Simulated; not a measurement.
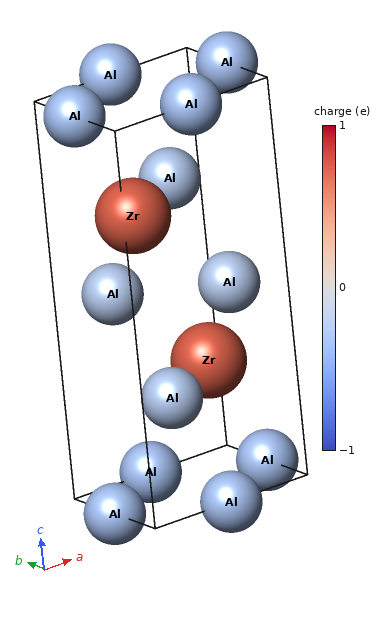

The crystal in a spheres-only representation, seen slightly off an axis. One simulation cell is framed, with atoms on its boundary repeated. The atoms of this ZrAl3 cell are coloured by their Bader charge.

Setup: DFT, PAW plane waves, PBE; wavefunction cutoff 420 eV, a 9×9×9 grid in reciprocal space, Fermi-Dirac smearing of 0.1 eV, no spin polarisation.

Summarise the charge transfer.

Most positive: Zr; most negative: Al. Charges: about Zr +0.7 e; Al -0.3 to -0.2 e.

Note that this is a measured structure from the Crystallography Open Database, scaled to 101.4 % of the listed volume, and that it hasn't been relaxed. The program was used for an electronic-structure calculation on it.

The run behind this (8 atoms in its input) took 1.8 min on one thread (processor not recorded). The program was a development build.
